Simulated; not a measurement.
## Run report: Ti2Al11, geometry relaxation (part 1 of 2)

Ti2Al11 (slab, 13 atoms in the cell), computed with DFT PBE+D3(BJ), scalar-relativistic, plane waves, PAW, no spin polarisation.

The structure derives from a Materials Project entry. The input holds or restrains some coordinates. It belongs to a series of runs on one base structure; here: Ti vacancy, atoms relaxed.

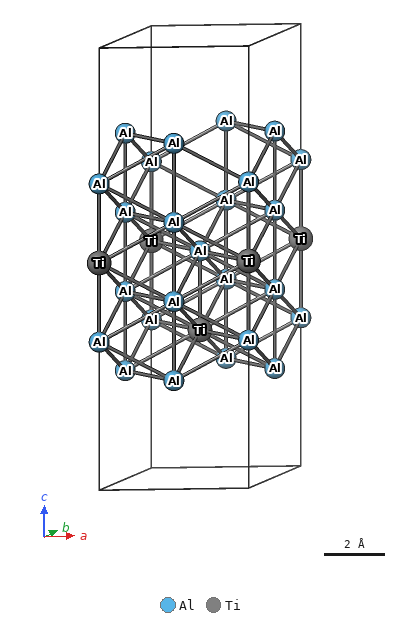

*The structure as given in the input (ball-and-stick view of the cell of the calculation, with the vacuum cut short, seen slightly off an axis). An atom can appear more than once, as a periodic image.*

The input
```yaml
crystal:
  lattice:
    - [5.06248788, 0.0, 0.0]
    - [2.17669008, 4.57064588, 0.0]
    - [0.0, 0.0, 25.1081395792]
  atoms:
    - { symbol: Al, position: [0.5, 0.0, 0.338535636] }
    - { symbol: Al, position: [0.0, 0.5, 0.338535636] }
    - { symbol: Ti, position: [0.5, 0.5, 0.3923570976] }
    - { symbol: Al, position: [0.0, 0.0, 0.3923570976] }
    - { symbol: Al, position: [0.0, 0.5, 0.4461785488] }
    - { symbol: Al, position: [0.5, 0.0, 0.4461785488] }
    - { symbol: Ti, position: [0.0, 0.0, 0.5] }
    - { symbol: Al, position: [0.5, 0.5, 0.5] }
    - { symbol: Al, position: [0.5, 0.0, 0.5538214512] }
    - { symbol: Al, position: [0.0, 0.5, 0.5538214512] }
    - { symbol: Al, position: [0.0, 0.0, 0.6076429024] }
    - { symbol: Al, position: [0.0, 0.5, 0.661464364] }
    - { symbol: Al, position: [0.5, 0.0, 0.661464364] }
basis:
  ecutwfc: 420.0
  fft_grid_basis: typed
kpoints:
  mp_grid: { grid: [6, 6, 1] }
hamiltonian:
  xc: pbe
  dispersion: d3bj
  pseudopotentials: { kind: paw }
scf:
  occupations: { method: gaussian, width: 0.1 }
output:
  forces: true
  eigenvalues: true
efield:
  axis: 3
  dipole_correction: true
  ramp_width: 0.04
relax:
  adjacent_minimum: "off"
  f_tol: 0.04
  max_steps: 40
  constraints: [{ sites: [0, 1, 2, 3, 4, 5] }]
```

Launch command:
```bash
dft run input.yaml --threads 2 --pin off --max-ram 4423MiB --backend cpu --events-out ev --progress --plain --runs-dir out
```

Output
```
Engine: dft, x86_64-unknown-linux-gnu
Pseudopotentials: kind: paw
Pseudopotential: Al, paw, valence charge 3, recommended cutoff 420 eV (normal), Al.paw
Pseudopotential: Ti, paw, valence charge 12, recommended cutoff 420 eV (normal), Ti.paw
Functional definition: PBE
  parameter kappa = 0.804
  parameter beta = 0.06672455060314922
  exchange = pbe_x(kappa = kappa, mu = beta*pi^2/3)
  correlation = pbe_c(beta = beta)
Crystal: 13 atoms, lattice volume = 580.973 Å³
Basis set: ecut = 420 eV, 11353 PW (Γ), exchange–correlation on 72×72×360 points (8 copies of the dense FFT grid, shifted against one another)
Bands: 42, of which v1, the nominal top of the filled ones, is band 29 counted from 1 (28 counted from 0)
Symmetry: 4 space group operations
Space group: Cmm2 (ITA 35), of the structure as read, at distance tolerance 8.3e-5 Å
k-points: 13 of 36
Non-local potential: Al, projectors of the file, l = 0: 2, l = 1: 2, l = 2: 1
Non-local potential: Ti, projectors of the file, l = 0: 3, l = 1: 2, l = 2: 3, l = 3: 1
PAW form: soft (Blöchl's): semilocal exchange-correlation on the pseudo side does not see the compensation charge
PAW one-centre angular grid: Al, 110 points (default); XC on 64 Gauss nodes
PAW one-centre angular grid: Ti, 590 points (default); XC on 64 Gauss nodes
Initial density: superposition of atomic densities (neutral atoms: chi_scale 0, normalization atom), corrected by the library's trained network
Initial wavefunctions: pseudopotential atomic-orbital guess
Functional: x = pbe(κ = 0.804, μ = 0.2195149727645171), c = pbe(β = 0.06672455060314922)
SCF iter   1: F=—  HF=-10914.323437 eV  |F-HF|=—  |Δ(HF+E_count)|=         —  Δρ=4.51e-3  dr2=3.41e0  ethr=1.77e-3  p=-0.053 e·Å  D=-1.66e-2 V/Å  ΔV_dip=0.42 eV  dr2_dipole=1.71e0  V_vac-E_F(+/−)=4.48/4.06 eV  ⟨swp⟩=10.9  Hψ=3226  notcnv=0
efield: sawtooth ramp at fractional position 0.9800 (placed from the atoms, in the widest stretch of the axis that holds none; the zero of the levels goes with the place), width 0.0400; the density the first Hamiltonian is built on has a dipole p = -0.053 e·Å; the dipole correction subtracts the counter field D = -1.66e-2 V/Å, which shifts the + side's vacuum level by +0.42 eV against the − side's; the planar-averaged density in the ramp window peaks in size at 7.8e-6 e/Å³
preconditioner: auto → LDOS  [metal: Δε(μ)=0.082 eV  Ē_g=5.222 eV  σ=0.100 eV  W_gap=0.42  n_scr=68 (ndim 8)  ℏωp=9.9 eV  f_vac=0.507  D(μ)=7.36/eV (n_scr^D=38)  β→1.0]
SCF iter   2: F=—  HF=-10914.225653 eV  |F-HF|=—  |Δ(HF+E_count)|=   9.78e-2  Δρ=1.42e-3  dr2=1.68e-2  ethr=1.77e-3  p=-0.015 e·Å  D=-4.58e-3 V/Å  ΔV_dip=0.12 eV  dr2_dipole=2.38e-4  V_vac-E_F(+/−)=4.26/4.14 eV  ⟨swp⟩=1.2  Hψ=652  notcnv=0  defer=17
SCF iter   3: F=—  HF=-10914.227148 eV  |F-HF|=—  |Δ(HF+E_count)|=   1.50e-3  Δρ=5.99e-4  dr2=8.24e-3  ethr=2.95e-5  p=-0.011 e·Å  D=-3.27e-3 V/Å  ΔV_dip=0.08 eV  dr2_dipole=2.26e-3  V_vac-E_F(+/−)=4.25/4.17 eV  ⟨swp⟩=2.2  Hψ=851  notcnv=0  defer=49
SCF iter   4: F=—  HF=-10914.226726 eV  |F-HF|=—  |Δ(HF+E_count)|=   4.22e-4  Δρ=1.99e-4  dr2=8.04e-4  ethr=1.45e-5  p=-0.009 e·Å  D=-2.78e-3 V/Å  ΔV_dip=0.07 eV  dr2_dipole=6.09e-5  V_vac-E_F(+/−)=4.23/4.16 eV  ⟨swp⟩=2.3  Hψ=747  notcnv=0  defer=49
SCF iter   5: F=—  HF=-10914.226663 eV  |F-HF|=—  |Δ(HF+E_count)|=   6.32e-5  Δρ=7.65e-5  dr2=1.31e-4  ethr=1.41e-6  p=-0.007 e·Å  D=-2.10e-3 V/Å  ΔV_dip=0.05 eV  dr2_dipole=4.67e-6  V_vac-E_F(+/−)=4.22/4.17 eV  ⟨swp⟩=2.2  Hψ=686  notcnv=0  defer=48
SCF iter   6: F=-10914.226656 eV  HF=-10914.226668 eV  |F-HF|=1.13e-5  |Δ(HF+E_count)|=   4.43e-6  Δρ=3.02e-5  dr2=1.36e-5  ethr=7.02e-8  p=-0.006 e·Å  D=-1.96e-3 V/Å  ΔV_dip=0.05 eV  dr2_dipole=1.71e-6  V_vac-E_F(+/−)=4.22/4.17 eV  ⟨swp⟩=16.3  Hψ=3365  notcnv=0
SCF 1 converged in 6 iterations: F = -10914.226656 eV  dr2 = 1.36e-5
  greatest PAW one-centre occupation: 0.999 electrons in one spin orbital (limit 2), on the Ti atom at site 6 (counted from 0), in its partial waves of l = 0
relax step   1: F+E_penalty+E_count = -10914.22665636 eV  Δ(F+E_penalty+E_count) = +0.000e0 eV  max|allowed force component| = 6.343e-1 eV/Å  Δτ_max = 0.0000 Å  (6 SCF iters, dr2 threshold 4.00e-5 eV, accepted)
Initial density: handed on by an earlier stage of this run
Initial wavefunctions: those handed on with the density
iter 1 solved again at ethr=2.54e-4 eV; its pass at ethr=3.10e-3 eV (dr2=1.45e-1 eV) is discarded
SCF iter   1: F=—  HF=-10914.286069 eV  |F-HF|=—  |Δ(HF+E_count)|=         —  Δρ=2.26e-3  dr2=1.47e-1  ethr=2.54e-4  p=-0.006 e·Å  D=-1.96e-3 V/Å  ΔV_dip=0.05 eV  dr2_dipole=2.30e-2  V_vac-E_F(+/−)=4.20/4.16 eV  ⟨swp⟩=1.0  Hψ=1832  notcnv=0  defer=65
efield: sawtooth ramp at fractional position 0.9800 (handed on by an earlier solve), width 0.0400; the density the first Hamiltonian is built on has a dipole p = -0.006 e·Å; the dipole correction subtracts the counter field D = -1.96e-3 V/Å, which shifts the + side's vacuum level by +0.05 eV against the − side's; the planar-averaged density in the ramp window peaks in size at 1.5e-6 e/Å³
preconditioner: auto → LDOS  [metal: Δε(μ)=0.038 eV  Ē_g=5.201 eV  σ=0.100 eV  W_gap=0.21  n_scr=68 (ndim 8)  ℏωp=9.9 eV  f_vac=0.507  D(μ)=8.67/eV (n_scr^D=50)  β→1.0]
SCF iter   2: F=—  HF=-10914.276776 eV  |F-HF|=—  |Δ(HF+E_count)|=   9.29e-3  Δρ=1.51e-3  dr2=3.12e-2  ethr=2.54e-4  p=-0.002 e·Å  D=-6.93e-4 V/Å  ΔV_dip=0.02 eV  dr2_dipole=3.36e-4  V_vac-E_F(+/−)=4.20/4.19 eV  ⟨swp⟩=2.1  Hψ=705  notcnv=0  defer=65
SCF iter   3: F=—  HF=-10914.273608 eV  |F-HF|=—  |Δ(HF+E_count)|=   3.17e-3  Δρ=4.78e-4  dr2=5.00e-3  ethr=5.47e-5  p=-0.004 e·Å  D=-1.35e-3 V/Å  ΔV_dip=0.03 eV  dr2_dipole=4.67e-4  V_vac-E_F(+/−)=4.20/4.17 eV  ⟨swp⟩=2.2  Hψ=746  notcnv=0  defer=65
SCF iter   4: F=—  HF=-10914.273142 eV  |F-HF|=—  |Δ(HF+E_count)|=   4.67e-4  Δρ=1.55e-4  dr2=4.98e-4  ethr=8.77e-6  p=-0.004 e·Å  D=-1.11e-3 V/Å  ΔV_dip=0.03 eV  dr2_dipole=4.97e-5  V_vac-E_F(+/−)=4.20/4.17 eV  ⟨swp⟩=1.8  Hψ=640  notcnv=0  defer=67
SCF iter   5: F=—  HF=-10914.273125 eV  |F-HF|=—  |Δ(HF+E_count)|=   1.68e-5  Δρ=5.06e-5  dr2=4.19e-5  ethr=8.73e-7  p=-0.004 e·Å  D=-1.12e-3 V/Å  ΔV_dip=0.03 eV  dr2_dipole=1.48e-6  V_vac-E_F(+/−)=4.20/4.17 eV  ⟨swp⟩=2.2  Hψ=671  notcnv=0  defer=67
SCF iter   6: F=-10914.273127 eV  HF=-10914.273128 eV  |F-HF|=1.11e-6  |Δ(HF+E_count)|=   3.48e-6  Δρ=1.16e-5  dr2=2.08e-6  ethr=4.41e-8  p=-0.004 e·Å  D=-1.11e-3 V/Å  ΔV_dip=0.03 eV  dr2_dipole=1.21e-7  V_vac-E_F(+/−)=4.20/4.17 eV  ⟨swp⟩=16.4  Hψ=2945  notcnv=0
SCF 2 converged in 6 iterations: F = -10914.273127 eV  dr2 = 2.08e-6
relax step   2: F+E_penalty+E_count = -10914.27312713 eV  Δ(F+E_penalty+E_count) = -4.647e-2 eV  max|allowed force component| = 9.475e-2 eV/Å  Δτ_max = 0.1370 Å  (6 SCF iters, dr2 threshold 2.51e-5 eV, accepted)
SCF iter   1: F=—  HF=-10914.275260 eV  |F-HF|=—  |Δ(HF+E_count)|=         —  Δρ=4.01e-4  dr2=6.93e-3  ethr=4.63e-5  p=-0.004 e·Å  D=-1.11e-3 V/Å  ΔV_dip=0.03 eV  dr2_dipole=1.10e-3  V_vac-E_F(+/−)=4.20/4.17 eV  ⟨swp⟩=2.0  Hψ=1068  notcnv=0  defer=67
efield: sawtooth ramp at fractional position 0.9800 (handed on by an earlier solve), width 0.0400; the density the first Hamiltonian is built on has a dipole p = -0.004 e·Å; the dipole correction subtracts the counter field D = -1.11e-3 V/Å, which shifts the + side's vacuum level by +0.03 eV against the − side's; the planar-averaged density in the ramp window peaks in size at 1.7e-6 e/Å³
preconditioner: auto → LDOS  [metal: Δε(μ)=0.034 eV  Ē_g=5.183 eV  σ=0.100 eV  W_gap=0.19  n_scr=68 (ndim 8)  ℏωp=9.9 eV  f_vac=0.507  D(μ)=8.66/eV (n_scr^D=50)  β→1.0]
SCF iter   2: F=—  HF=-10914.274712 eV  |F-HF|=—  |Δ(HF+E_count)|=   5.49e-4  Δρ=2.25e-4  dr2=8.37e-4  ethr=1.22e-5  p=-0.003 e·Å  D=-8.51e-4 V/Å  ΔV_dip=0.02 eV  dr2_dipole=1.46e-5  V_vac-E_F(+/−)=4.19/4.17 eV  ⟨swp⟩=2.1  Hψ=847  notcnv=0  defer=67
SCF iter   3: F=—  HF=-10914.274665 eV  |F-HF|=—  |Δ(HF+E_count)|=   4.69e-5  Δρ=7.54e-5  dr2=1.27e-4  ethr=1.47e-6  p=-0.003 e·Å  D=-7.95e-4 V/Å  ΔV_dip=0.02 eV  dr2_dipole=2.70e-6  V_vac-E_F(+/−)=4.19/4.17 eV  ⟨swp⟩=2.4  Hψ=817  notcnv=0  defer=67
SCF iter   4: F=—  HF=-10914.274653 eV  |F-HF|=—  |Δ(HF+E_count)|=   1.16e-5  Δρ=2.01e-5  dr2=1.10e-5  ethr=2.22e-7  p=-0.003 e·Å  D=-7.88e-4 V/Å  ΔV_dip=0.02 eV  dr2_dipole=3.47e-7  V_vac-E_F(+/−)=4.19/4.17 eV  ⟨swp⟩=2.3  Hψ=764  notcnv=0  defer=67
SCF iter   5: F=—  HF=-10914.274470 eV  |F-HF|=—  |Δ(HF+E_count)|=   1.83e-4  Δρ=9.41e-6  dr2=2.29e-6  ethr=1.93e-8  p=-0.003 e·Å  D=-7.84e-4 V/Å  ΔV_dip=0.02 eV  dr2_dipole=2.08e-7  V_vac-E_F(+/−)=4.19/4.17 eV  ⟨swp⟩=2.2  Hψ=722  notcnv=0  defer=67
SCF iter   6: F=—  HF=-10914.274470 eV  |F-HF|=—  |Δ(HF+E_count)|=   1.94e-7  Δρ=2.11e-6  dr2=1.50e-7  ethr=4.02e-9  p=-0.003 e·Å  D=-7.91e-4 V/Å  ΔV_dip=0.02 eV  dr2_dipole=4.27e-8  V_vac-E_F(+/−)=4.19/4.17 eV  ⟨swp⟩=1.3  Hψ=500  notcnv=0  defer=67
SCF iter   7: F=-10914.274471 eV  HF=-10914.274471 eV  |F-HF|=3.90e-9  |Δ(HF+E_count)|=   1.95e-8  Δρ=7.14e-7  dr2=1.05e-8  ethr=1.75e-10  p=-0.003 e·Å  D=-7.95e-4 V/Å  ΔV_dip=0.02 eV  dr2_dipole=1.71e-9  V_vac-E_F(+/−)=4.19/4.17 eV  ⟨swp⟩=13.7  Hψ=2603  notcnv=0
SCF 3 converged in 7 iterations: F = -10914.274471 eV  dr2 = 1.05e-8
relax step   3: F+E_penalty+E_count = -10914.27447052 eV  Δ(F+E_penalty+E_count) = -1.343e-3 eV  max|allowed force component| = 1.113e-2 eV/Å  Δτ_max = 0.0115 Å  (7 SCF iters, accepted)
```

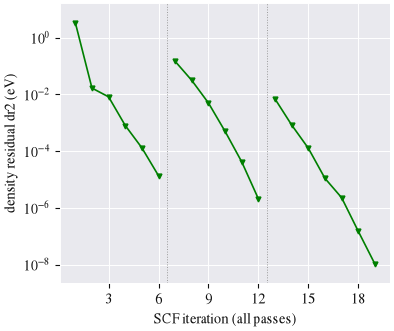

*Convergence of the self-consistent field: density residual dr2 against the SCF iteration. The dotted lines part the SCF passes of the relaxation: geometry steps, rejected trials and re-solves on a re-selected basis.*

The passes take 6, 6 and 7 iterations.

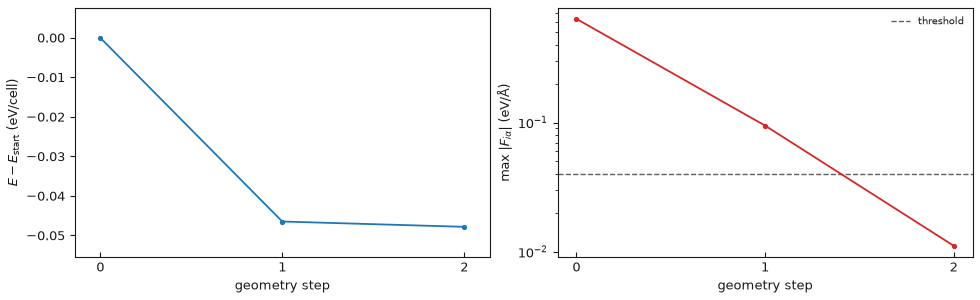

*Progress of the restrained relaxation, step by step (the first geometry is step 0 here and step 1 in the log).*

Timing: the PBE+D3(BJ) relaxation behind this (13 atoms in its input) took 57 s on 2 threads of Intel Xeon Platinum 8259CL (Skylake/Cascade Lake), with a peak memory of 0.91 GiB. The host was shared, so the time is rough. The program was a development build.
